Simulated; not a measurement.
Ta₂O₅

```
CELL_PARAMETERS angstrom
5.30543 0.00000 0.00000
0.00000 5.30543 0.00000
0.00000 0.00000 9.55291
ATOMIC_POSITIONS crystal
Ta 0.00000 0.00000 0.80158
Ta 0.50000 0.50000 0.30158
Ta 0.00000 0.00000 0.19842
Ta 0.50000 0.50000 0.69842
O 0.25000 0.25000 0.25000
O 0.75000 0.75000 0.75000
O 0.25000 0.25000 0.75000
O 0.75000 0.75000 0.25000
O 0.25000 0.75000 0.25000
O 0.75000 0.25000 0.75000
O 0.75000 0.25000 0.25000
O 0.25000 0.75000 0.75000
O 0.00000 0.00000 0.00000
O 0.50000 0.50000 0.50000
```

Space group I4/mmm; a structure from a database of computed crystals, not necessarily the ambient phase.

Level of theory: Kohn-Sham DFT of a periodic cell, BLYP with D3(BJ), built-in PAW.

Predict the valence pseudo-density and electron localisation function between the atoms.

Ta–O (1.90 Å): ρ is about 1.1 e/Å³ halfway; the ELF peaks at about 0.80 in the valence shell of O, 0.6 Å from its nucleus, and drops to about 0.25 between the two atoms; no shared electron pair shows on this line.

Does the calculation give a band gap?

It is gapped, with a Kohn–Sham gap of 1.8 eV on the k-point mesh (the band edges may lie off the mesh, which would make the gap smaller).

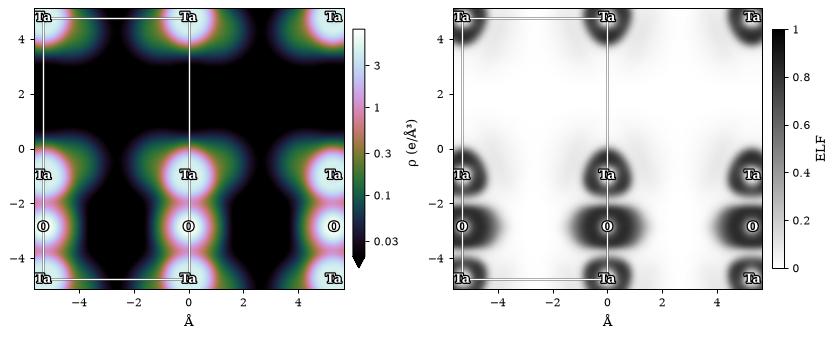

Computed valence pseudo-density and electron localisation function on the (100) plane of the conventional cell, in this order. 

Core electrons are frozen (PAW), and the valence fields are smoothed inside the atomic spheres.

Cost: the BLYP+D3(BJ) cell relaxation behind this (7 atoms in its input) took 12 s of wall time on 4 threads of Intel Xeon Platinum 8488C (Sapphire Rapids), with a peak memory of 0.64 GiB. The command was `dft run input.yaml --threads 4 --pin off --max-ram 11264MiB --backend cpu --events-out ev --progress --plain --runs-dir out`. The host was shared with other jobs. The program was a development build.
